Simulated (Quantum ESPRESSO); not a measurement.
# Single-point calculation, with input and output: GaN

System: GaN (P6₃mc, 4 atoms in the cell).
Method: Kohn-Sham DFT of a periodic cell, LDA, spin-orbit coupling, PseudoDojo 0.4 FR PBE standard, no spin polarisation (Quantum ESPRESSO 7.5).

The structure derives from an entry of the Crystallography Open Database. The volume is scaled by 0.94.

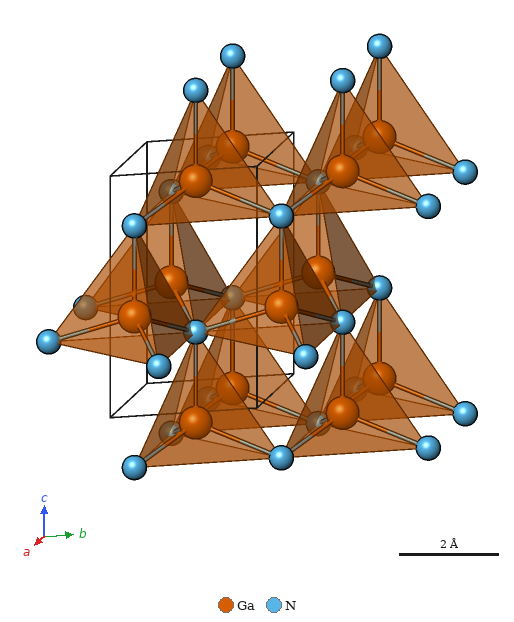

The input geometry (polyhedral view of the cell of the calculation, repeated 2 × 2 × 1, seen slightly off an axis; polyhedra are completed across the faces of the cell). An atom can appear more than once, as a periodic image.

## Input
```
&CONTROL
  calculation = 'scf'
  prefix = 'pwscf'
  outdir = './tmp'
  pseudo_dir = './pseudo'
  tprnfor = .true.
  tstress = .true.
  disk_io = 'nowf'
/
&SYSTEM
  ibrav = 0
  nat = 4
  ntyp = 2
  ecutwfc = 84
  nbnd = 52
  input_dft = 'pz'
  occupations = 'smearing'
  smearing = 'fd'
  degauss = 0.00367493
  noncolin = .true.
  lspinorb = .true.
/
&ELECTRONS
  conv_thr = 8d-10
  electron_maxstep = 120
  mixing_beta = 0.5
/
ATOMIC_SPECIES
Ga    69.7230 Ga.upf
N     14.0070 N.upf
CELL_PARAMETERS angstrom
   3.1150838257    0.0000000000    0.0000000000
  -1.5575419129    2.6977417280    0.0000000000
   0.0000000000    0.0000000000    5.0605418376
ATOMIC_POSITIONS crystal
Ga     0.6666666667    0.3333333333    0.5000000000
Ga     0.3333333333    0.6666666667    0.0000000000
N      0.6666666667    0.3333333333    0.8750000000
N      0.3333333333    0.6666666667    0.3750000000
K_POINTS automatic
6 6 3 0 0 0
```

Command:
```bash
OMP_NUM_THREADS=1 pw.x -in pw.in > pw.out
```

## Log
```
This program is part of the open-source Quantum ESPRESSO suite
     for quantum simulation of materials; please cite
         "P. Giannozzi et al., J. Phys.:Condens. Matter 21 395502 (2009);
         "P. Giannozzi et al., J. Phys.:Condens. Matter 29 465901 (2017);
         "P. Giannozzi et al., J. Chem. Phys. 152 154105 (2020);
          URL
     in publications or presentations arising from this work. More details at

     IMPORTANT: XC functional enforced from input :
     Exchange-correlation= PZ
                           (   1   1   0   0   0   0   0)
     Any further DFT definition will be discarded
     Please, verify this is what you really want

     Message from routine setup:
     using ibrav=0 with symmetry is DISCOURAGED, use correct ibrav instead

     G-vector sticks info
     --------------------
     sticks:   dense  smooth     PW     G-vecs:    dense   smooth      PW
     Sum         805     805    241                29851    29851    4711

     Using Slab Decomposition

     bravais-lattice index     =            0
     lattice parameter (alat)  =       5.8867  a.u.
     unit-cell volume          =     286.9880 (a.u.)^3
     number of atoms/cell      =            4
     number of atomic types    =            2
     number of electrons       =        36.00
     number of Kohn-Sham states=           52
     kinetic-energy cutoff     =      84.0000  Ry
     charge density cutoff     =     336.0000  Ry
     scf convergence threshold =      8.0E-10
     mixing beta               =       0.5000
     number of iterations used =            8  plain     mixing
     Exchange-correlation= PZ
                           (   1   1   0   0   0   0   0)
     Non magnetic calculation with spin-orbit

     celldm(1)=   5.886655  celldm(2)=   0.000000  celldm(3)=   0.000000
     celldm(4)=   0.000000  celldm(5)=   0.000000  celldm(6)=   0.000000

     crystal axes: (cart. coord. in units of alat)
               a(1) = (   1.000000   0.000000   0.000000 )
               a(2) = (  -0.500000   0.866025   0.000000 )
               a(3) = (   0.000000   0.000000   1.624528 )

     reciprocal axes: (cart. coord. in units 2 pi/alat)
               b(1) = (  1.000000  0.577350 -0.000000 )
               b(2) = (  0.000000  1.154701  0.000000 )
               b(3) = (  0.000000 -0.000000  0.615563 )

     PseudoPot. # 1 for Ga read from file:
     Ga.upf
     Pseudo is Norm-conserving + core correction, Zval = 13.0
     Generated using ONCVPSP code by D. R. Hamann
     Using radial grid of 1926 points, 10 beta functions with:
                l(1) =   0
                l(2) =   0
                l(3) =   1
                l(4) =   1
                l(5) =   1
                l(6) =   1
                l(7) =   2
                l(8) =   2
                l(9) =   2
               l(10) =   2

     PseudoPot. # 2 for N  read from file:
     N.upf
     Pseudo is Norm-conserving + core correction, Zval =  5.0
     Generated using ONCVPSP code by D. R. Hamann
     Using radial grid of 1058 points,  6 beta functions with:
                l(1) =   0
                l(2) =   0
                l(3) =   1
                l(4) =   1
                l(5) =   1
                l(6) =   1

     atomic species   valence    mass     pseudopotential
     Ga               13.00    69.72300     Ga( 1.00)
     N                 5.00    14.00700     N ( 1.00)

     12 Sym. Ops. (no inversion) found ( 6 have fractional translation)

   Cartesian axes

     site n.     atom                  positions (alat units)
         1        Ga     tau(   1) = (   0.5000000   0.2886751   0.8122642  )
         2        Ga     tau(   2) = (  -0.0000000   0.5773503   0.0000000  )
         3        N      tau(   3) = (   0.5000000   0.2886751   1.4214623  )
         4        N      tau(   4) = (  -0.0000000   0.5773503   0.6091981  )

     number of k points=    14  Fermi-Dirac smearing, width (Ry)=  0.0037
                       cart. coord. in units 2pi/alat
        k(    1) = (   0.0000000   0.0000000   0.0000000), wk =   0.0092593
        k(    2) = (   0.0000000   0.0000000   0.2051878), wk =   0.0185185
        k(    3) = (   0.0000000   0.1924501   0.0000000), wk =   0.0555556
        k(    4) = (   0.0000000   0.1924501   0.2051878), wk =   0.1111111
        k(    5) = (   0.0000000   0.3849002   0.0000000), wk =   0.0555556
        k(    6) = (   0.0000000   0.3849002   0.2051878), wk =   0.1111111
        k(    7) = (   0.0000000  -0.5773503   0.0000000), wk =   0.0277778
        k(    8) = (   0.0000000  -0.5773503   0.2051878), wk =   0.0555556
        k(    9) = (   0.1666667   0.2886751   0.0000000), wk =   0.0555556
        k(   10) = (   0.1666667   0.2886751   0.2051878), wk =   0.1111111
        k(   11) = (   0.1666667   0.4811252   0.0000000), wk =   0.1111111
        k(   12) = (   0.1666667   0.4811252   0.2051878), wk =   0.2222222
        k(   13) = (   0.3333333   0.5773503   0.0000000), wk =   0.0185185
        k(   14) = (   0.3333333   0.5773503   0.2051878), wk =   0.0370370

     Dense  grid:    29851 G-vectors     FFT dimensions: (  36,  36,  60)

     Initial potential from superposition of free atoms

     starting charge      35.9946, renormalised to      36.0000
     Starting wfcs are   52 randomized atomic wfcs

     Self-consistent Calculation

     iteration #  1     ecut=    84.00 Ry     beta= 0.50
     Davidson diagonalization with overlap
     ethr =  1.00E-02,  avg # of iterations =  4.3

     total energy              =    -345.71800538 Ry
     estimated scf accuracy    <       0.88655026 Ry

     iteration #  2     ecut=    84.00 Ry     beta= 0.50
     Davidson diagonalization with overlap
     ethr =  2.46E-03,  avg # of iterations =  2.0

     total energy              =    -345.98054836 Ry
     estimated scf accuracy    <       0.14871131 Ry

     iteration #  3     ecut=    84.00 Ry     beta= 0.50
     Davidson diagonalization with overlap
     ethr =  4.13E-04,  avg # of iterations =  2.7

     total energy              =    -346.00391759 Ry
     estimated scf accuracy    <       0.00581139 Ry

     iteration #  4     ecut=    84.00 Ry     beta= 0.50
     Davidson diagonalization with overlap
     ethr =  1.61E-05,  avg # of iterations =  4.9

     total energy              =    -346.00448694 Ry
     estimated scf accuracy    <       0.00040356 Ry

     iteration #  5     ecut=    84.00 Ry     beta= 0.50
     Davidson diagonalization with overlap
     ethr =  1.12E-06,  avg # of iterations =  3.4

     total energy              =    -346.00457310 Ry
     estimated scf accuracy    <       0.00000554 Ry

     iteration #  6     ecut=    84.00 Ry     beta= 0.50
     Davidson diagonalization with overlap
     ethr =  1.54E-08,  avg # of iterations =  3.0

     total energy              =    -346.00457335 Ry
     estimated scf accuracy    <       0.00000441 Ry

     iteration #  7     ecut=    84.00 Ry     beta= 0.50
     Davidson diagonalization with overlap
     ethr =  1.23E-08,  avg # of iterations =  2.0

     total energy              =    -346.00457445 Ry
     estimated scf accuracy    <       0.00000052 Ry

     iteration #  8     ecut=    84.00 Ry     beta= 0.50
     Davidson diagonalization with overlap
     ethr =  1.46E-09,  avg # of iterations =  2.0

     total energy              =    -346.00457452 Ry
     estimated scf accuracy    <          9.2E-09 Ry

     iteration #  9     ecut=    84.00 Ry     beta= 0.50
     Davidson diagonalization with overlap
     ethr =  2.55E-11,  avg # of iterations =  3.5

     total energy              =    -346.00457452 Ry
     estimated scf accuracy    <          2.4E-09 Ry

     iteration # 10     ecut=    84.00 Ry     beta= 0.50
     Davidson diagonalization with overlap
     ethr =  6.55E-12,  avg # of iterations =  2.0

     End of self-consistent calculation

          k = 0.0000 0.0000 0.0000 (  3753 PWs)   bands (ev):

    -5.1300  -5.1300  -3.9326  -3.9326  -2.1375  -2.1375  -2.1299  -2.1299
    -2.0775  -2.0775  -1.7830  -1.7830  -1.7244  -1.7244  -1.5763  -1.5763
    -1.5459  -1.5459  -1.5235  -1.5235  -1.3628  -1.3628  -0.2162  -0.2162
     3.8312   3.8312  10.3910  10.3910  10.4177  10.4177  11.5203  11.5203
    11.5908  11.5908  11.5948  11.5948  13.7915  13.7915  16.0277  16.0277
    21.0724  21.0724  21.4508  21.4508  21.6803  21.6803  22.5651  22.5651
    23.4683  23.4683  23.6574  23.6574

          k = 0.0000 0.0000 0.2052 (  3742 PWs)   bands (ev):

    -4.7768  -4.7768  -4.1473  -4.1473  -2.1284  -2.1284  -2.0982  -2.0982
    -2.0551  -2.0551  -1.8157  -1.8157  -1.7515  -1.7515  -1.5918  -1.5918
    -1.5069  -1.5069  -1.4782  -1.4782  -1.3983  -1.3983  -1.1376  -1.1376
     5.8427   5.8427   9.1980   9.1980  10.6778  10.6778  10.7010  10.7010
    11.2774  11.2774  11.2897  11.2897  15.4417  15.4417  16.1905  16.1905
    20.4283  20.4283  20.7702  20.7702  21.6895  21.6895  21.8609  21.8609
    22.6035  22.6035  22.7743  22.7743

          k = 0.0000 0.1925 0.0000 (  3757 PWs)   bands (ev):

    -4.8304  -4.8287  -3.8723  -3.8298  -2.1307  -2.1010  -2.0811  -2.0530
    -2.0239  -2.0197  -1.7967  -1.7412  -1.7243  -1.6394  -1.6114  -1.5717
    -1.5441  -1.5285  -1.4974  -1.4966  -1.3929  -1.3768  -0.0719   0.0309
     4.2463   4.2562   8.5795   8.6045   9.8134   9.8269   9.8397   9.8399
    11.1784  11.2052  11.3195  11.3274  15.2838  15.2961  17.3358  17.3499
    19.8250  19.8370  20.6624  20.6913  22.1626  22.1896  22.2775  22.3231
    23.2507  23.2712  24.1230  24.1270

          k = 0.0000 0.1925 0.2052 (  3745 PWs)   bands (ev):

    -4.5214  -4.5163  -4.0230  -3.9930  -2.0984  -2.0931  -2.0691  -2.0437
    -2.0300  -1.9558  -1.8867  -1.7349  -1.7005  -1.6935  -1.6196  -1.5496
    -1.5217  -1.4759  -1.4678  -1.4321  -1.4228  -1.4108  -0.9785  -0.8445
     6.0090   6.0107   8.5203   8.5316   9.1535   9.1844  10.1743  10.1772
    10.4519  10.4806  10.9150  10.9218  16.2033  16.2168  17.4011  17.4202
    19.3782  19.4016  19.9756  20.0403  21.4843  21.5745  22.4571  22.4649
    22.5202  22.5320  23.3810  23.3846

          k = 0.0000 0.3849 0.0000 (  3721 PWs)   bands (ev):

    -4.2363  -4.2233  -3.7635  -3.7093  -2.1118  -2.0793  -2.0020  -1.9077
    -1.8731  -1.8521  -1.7600  -1.6796  -1.5916  -1.5827  -1.5484  -1.5295
    -1.5049  -1.4716  -1.4209  -1.3721  -1.2573  -1.1780   0.3243   0.4320
     5.0943   5.1023   6.1659   6.2037   7.4491   7.4674   8.8954   8.8981
    10.0978  10.1414  10.7547  10.7615  16.5704  16.6097  17.4726  17.4848
    18.3381  18.3499  20.3020  20.3212  22.2035  22.2663  22.3348  22.3389
    23.3990  23.4083  25.1520  25.1554

          k = 0.0000 0.3849 0.2052 (  3731 PWs)   bands (ev):

    -4.0443  -4.0432  -3.8125  -3.7744  -2.0884  -2.0674  -2.0346  -1.9852
    -1.8312  -1.8030  -1.7795  -1.6777  -1.6538  -1.6018  -1.5724  -1.5501
    -1.4724  -1.4422  -1.4290  -1.3817  -1.0352  -1.0266  -0.3547  -0.2504
     5.2940   5.2953   6.3259   6.3300   8.0269   8.0595   9.3101   9.3135
    10.0934  10.0937  10.2311  10.2370  16.0425  16.0483  17.1824  17.1826
    19.1623  19.1712  19.9832  19.9865  21.7026  21.7472  22.3657  22.3858
    23.1147  23.1159  24.5854  24.5876

          k = 0.0000-0.5774 0.0000 (  3706 PWs)   bands (ev):

    -3.9642  -3.9642  -3.7050  -3.7050  -2.0950  -2.0950  -1.9511  -1.9511
    -1.8046  -1.8046  -1.6872  -1.6872  -1.5377  -1.5377  -1.5041  -1.5041
    -1.4715  -1.4715  -1.3567  -1.3567  -0.3559  -0.3559   0.1724   0.1724
     4.6120   4.6120   5.9038   5.9038   6.8922   6.8922   8.4887   8.4887
     9.0567   9.0567  10.4820  10.4820  16.5896  16.5896  17.3548  17.3548
    17.6914  17.6914  20.6005  20.6005  22.0766  22.0766  22.3029  22.3029
    24.2573  24.2573  25.3827  25.3827

          k = 0.0000-0.5774 0.2052 (  3734 PWs)   bands (ev):

    -3.8532  -3.8532  -3.7220  -3.7220  -2.0808  -2.0808  -2.0102  -2.0102
    -1.7600  -1.7600  -1.6759  -1.6759  -1.5773  -1.5773  -1.5650  -1.5650
    -1.4272  -1.4272  -1.3667  -1.3667  -0.2562  -0.2562   0.0214   0.0214
     4.2327   4.2327   4.9166   4.9166   8.4858   8.4858   8.9304   8.9304
     9.7960   9.7960   9.9157   9.9157  15.7227  15.7227  16.5570  16.5570
    19.4273  19.4273  19.7751  19.7751  21.9627  21.9627  22.1582  22.1582
    23.1051  23.1051  25.0985  25.0985

          k = 0.1667 0.2887 0.0000 (  3727 PWs)   bands (ev):

    -4.3798  -4.3703  -3.7886  -3.7295  -2.1175  -2.0632  -2.0096  -1.9825
    -1.8893  -1.8858  -1.8272  -1.6452  -1.6372  -1.6030  -1.5640  -1.5429
    -1.5143  -1.4848  -1.4334  -1.4208  -1.4125  -1.2836   0.2480   0.3569
     4.9559   4.9706   7.0924   7.1308   7.6825   7.6854   8.9302   8.9518
    10.4502  10.4599  10.5214  10.5588  16.8029  16.8209  18.6631  18.6750
    18.9397  18.9421  19.3188  19.3359  21.7811  21.8463  22.0535  22.0894
    22.9174  22.9382  25.2277  25.2919

          k = 0.1667 0.2887 0.2052 (  3743 PWs)   bands (ev):

    -4.1547  -4.1509  -3.8588  -3.8167  -2.0896  -2.0451  -2.0097  -2.0012
    -1.9102  -1.9087  -1.8130  -1.6806  -1.6286  -1.6274  -1.5854  -1.5290
    -1.4977  -1.4904  -1.4313  -1.4259  -1.2031  -1.1909  -0.5354  -0.4195
     5.8368   5.8395   7.1014   7.1066   8.2262   8.2691   8.9451   8.9478
     9.8724   9.8809  10.3047  10.3208  16.8647  16.8698  18.0885  18.0927
    19.1867  19.1885  19.6123  19.6510  21.1724  21.2415  21.8244  21.8813
    23.0678  23.0850  24.1967  24.2121

          k = 0.1667 0.4811 0.0000 (  3727 PWs)   bands (ev):

    -3.9659  -3.9461  -3.7365  -3.6866  -2.1092  -2.0636  -1.9601  -1.9206
    -1.8976  -1.7567  -1.7182  -1.6440  -1.5871  -1.5404  -1.5003  -1.4985
    -1.4943  -1.4541  -1.4167  -1.3761  -0.6148  -0.5290   0.4289   0.5097
     5.0550   5.0568   6.1312   6.1472   6.9368   6.9656   7.4999   7.5408
     9.2798   9.3152   9.6226   9.6274  17.2753  17.2820  18.1661  18.1903
    18.5594  18.5708  20.2808  20.2903  21.4459  21.4969  22.3004  22.3116
    23.5793  23.6152  25.4299  25.4797

          k = 0.1667 0.4811 0.2052 (  3729 PWs)   bands (ev):

    -3.8499  -3.8451  -3.7382  -3.7050  -2.0801  -2.0429  -1.9858  -1.9733
    -1.8478  -1.8031  -1.7217  -1.6703  -1.5922  -1.5868  -1.5479  -1.5328
    -1.4585  -1.4251  -1.4166  -1.3871  -0.4027  -0.3776   0.1057   0.1640
     4.7372   4.7401   5.4131   5.4180   7.6164   7.6274   8.6727   8.6947
     8.9005   8.9219  10.0067  10.0177  16.8078  16.8131  17.8569  17.8733
    19.2981  19.3117  20.1153  20.1275  20.8729  20.9080  21.3772  21.4105
    23.8064  23.8365  24.9695  25.0081

          k = 0.3333 0.5774 0.0000 (  3732 PWs)   bands (ev):

    -3.7948  -3.7948  -3.7807  -3.7069  -2.0942  -2.0942  -1.9162  -1.9030
    -1.9030  -1.7623  -1.6492  -1.6492  -1.5687  -1.5687  -1.5133  -1.4727
    -1.4625  -1.4625  -1.4122  -1.4122   0.1738   0.1738   0.2164   0.3125
     5.6849   5.6849   5.8335   5.8372   5.8414   5.8414   8.1751   8.2286
     8.2286   8.2550   8.5786   8.5786  16.5097  16.5097  19.8053  19.8089
    19.8177  19.8177  20.1609  20.1609  21.7085  21.7438  21.7457  21.7457
    24.4441  24.6963  24.6966  24.7118

          k = 0.3333 0.5774 0.2052 (  3714 PWs)   bands (ev):

    -3.7517  -3.7517  -3.7218  -3.6826  -2.0556  -2.0556  -1.9199  -1.9199
    -1.8998  -1.8162  -1.7092  -1.7092  -1.5842  -1.5842  -1.5138  -1.4975
    -1.4547  -1.4547  -1.4158  -1.4158   0.1932   0.1932   0.2654   0.3139
     5.0670   5.0743   5.0795   5.0795   6.2664   6.2664   7.6560   7.6560
     9.4866   9.5151   9.5151   9.5265  17.8771  17.8771  18.6527  18.6605
    18.6806  18.6806  19.6978  19.6978  21.0546  21.0733  21.0764  21.0764
    25.0773  25.0773  25.8603  25.9484

     the Fermi energy is    12.6647 ev

!    total energy              =    -346.00457452 Ry
     estimated scf accuracy    <          5.6E-11 Ry
     smearing contrib. (-TS)   =      -0.00000000 Ry
     internal energy E=F+TS    =    -346.00457452 Ry

     The total energy is F=E-TS. E is the sum of the following terms:
     one-electron contribution =     -96.22616362 Ry
     hartree contribution      =      83.80347189 Ry
     xc contribution           =     -94.69839283 Ry
     ewald contribution        =    -238.88348996 Ry

     convergence has been achieved in  10 iterations

     Forces acting on atoms (cartesian axes, Ry/au):

     atom    1 type  1   force =     0.00000000    0.00000000   -0.00528318
     atom    2 type  1   force =     0.00000000   -0.00000000   -0.00528318
     atom    3 type  2   force =     0.00000000   -0.00000000    0.00528318
     atom    4 type  2   force =     0.00000000    0.00000000    0.00528318

     Total force =     0.010566     Total SCF correction =     0.000010

     Computing stress (Cartesian axis) and pressure

          total   stress  (Ry/bohr**3)                   (kbar)     P=       98.85
   0.00060593   0.00000000   0.00000000           89.14        0.00        0.00
   0.00000000   0.00060593   0.00000000            0.00       89.14        0.00
   0.00000000   0.00000000   0.00080399            0.00        0.00      118.27

=------------------------------------------------------------------------------=
   JOB DONE.
=------------------------------------------------------------------------------=
```

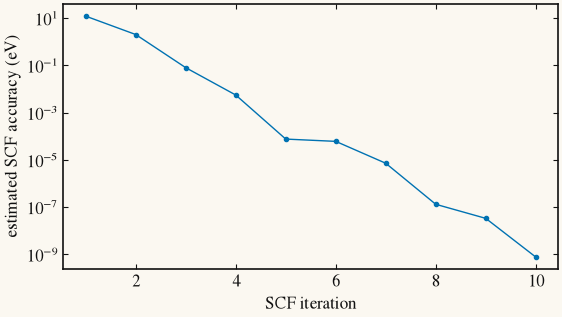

Convergence of the self-consistent field: estimated SCF accuracy against the iteration. The field takes 10 iterations in all.

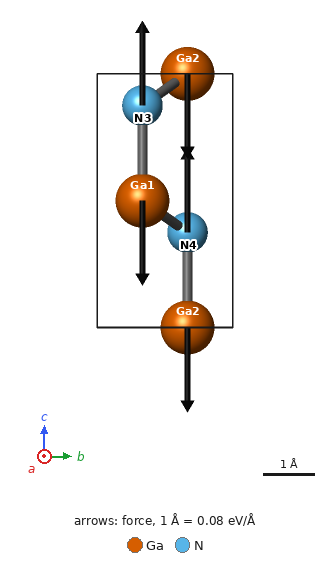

Forces on the atoms as black arrows (ball-and-stick view of the cell of the calculation, along the a axis; atoms are numbered from 1 in the order of the input). The largest act on Ga1, Ga2 (0.14 eV/Å); N3, N4 (0.14 eV/Å). The geometry is not a stationary point of this energy.

## Summary

```csv
quantity,value
outcome,converged
space group (tolerance 0.01 Å),P6₃mc (186)
electrons treated,36
free energy,−4707.6321 eV
Fermi energy,12.665 eV
gap on the k-point mesh,2.20 eV
pressure,9.88 GPa
largest force (length of the vector),0.136 eV/Å
hardware,"1 thread of Arm Neoverse V1, 24 GiB of memory available, shared host"
wall time,1.7 min
peak memory,0.21 GiB
```

## Remarks

Further notes kept with the run: potentials made for another functional. Points of doubt noted for this run: potentials made for another functional. The cell is under a pressure of 9.9 GPa at this level, so it is not at its volume of zero pressure.
